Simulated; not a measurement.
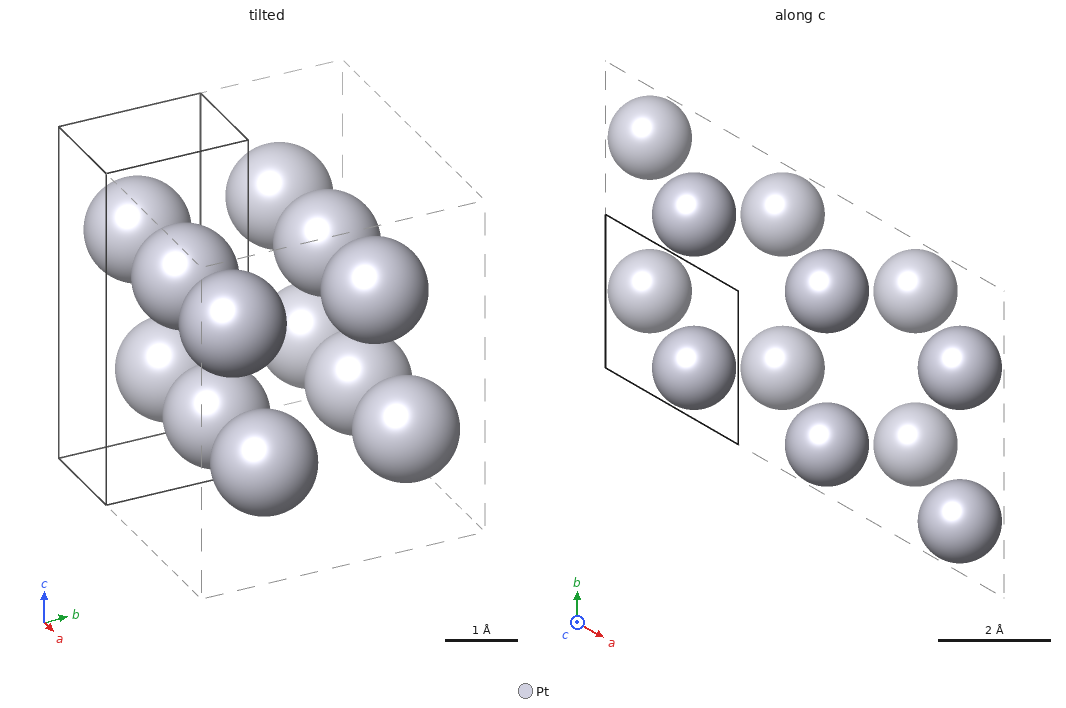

An orthographic spheres-only view of the structure, slightly off an axis and along the c axis. Shown are 3×2×1 repeats of the conventional unit cell, one of them outlined in solid lines.

Pt, space group P6_3/mmc (No. 194), a = 2.76 Å, b = 2.76 Å, c = 4.79 Å, α = 90.00°, β = 90.00°, γ = 120.00°.

Level of theory: DFT r2SCAN, scalar-relativistic, plane waves, PAW. Settings were a 500 eV plane-wave basis, k-point mesh 18×18×10, Gaussian smearing of 0.1 eV, no spin polarisation.

> What is the band gap, if any?

No gap: in this calculation bands cross the Fermi level.

> Under what pressure is the structure?

The computed pressure is -6.5 GPa (stretched: it would shrink). The stress isn't hydrostatic: its largest component is 7.1 GPa in size.

Origin of the cell: a structure listed in the Materials Project. Earlier steps of the study may have refined or changed the cell and positions. It went into a calculation with the program.

At this level of theory the cell isn't at rest (stretched, at -6 GPa), so its distances can differ from those at equilibrium, the more so the softer the solid.

Cost: the r2SCAN single point behind this (2 atoms in its input) took 17 s of wall time on one thread of Arm Neoverse V2, with a peak memory of 0.48 GiB. Command: `dft run input.yaml --threads 1 --pin off --max-ram 2560MiB --backend cpu --events-out ev --progress --plain --runs-dir out`. The host was shared, and the program was a development build.
